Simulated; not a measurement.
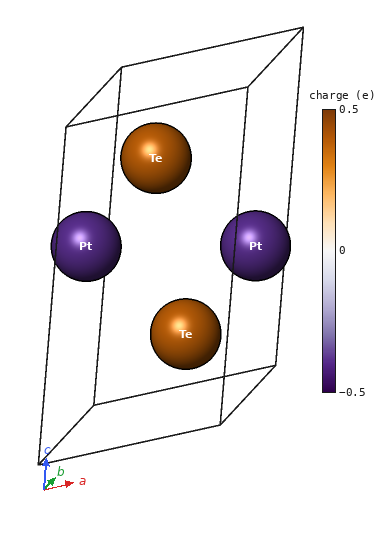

View slightly off an axis, drawn as a spheres-only model. The lines enclose the cell (the run's own, in a reduced setting); boundary atoms appear with their images. The atoms of this TePt cell are coloured by their Bader charge.

Level of theory and settings: DFT PBEsol, scalar-relativistic, plane waves, PAW, plane waves up to 420 eV, k-points about 0.15 Å⁻¹ apart, Gaussian smearing of 0.1 eV, no spin polarisation.

Q: Give the charges by element.

A: Most positive: Te; most negative: Pt. Charges: about Te +0.4 e; Pt -0.4 e.

Provenance: a structure as deposited in the Crystallography Open Database. Earlier steps of the study, as a rule a relaxation of our own, may have changed the cell and positions, so they can lie some per cent off the listed ones. The program was used for an electronic-structure calculation on it.

At this level of theory the run's own cell isn't at rest (stretched, at -5 GPa), so its distances can differ from those at equilibrium, the more so the softer the solid.

The PBEsol single point behind this (4 atoms in its input) took 2.5 min of wall time on one thread of Arm Neoverse V1, with a peak memory of 1.1 GiB. Launch command: `dft run input.yaml --threads 1 --pin off --max-ram 2560MiB --backend cpu --events-out ev --progress --plain --runs-dir out`. The host was shared, and the program was a development build.
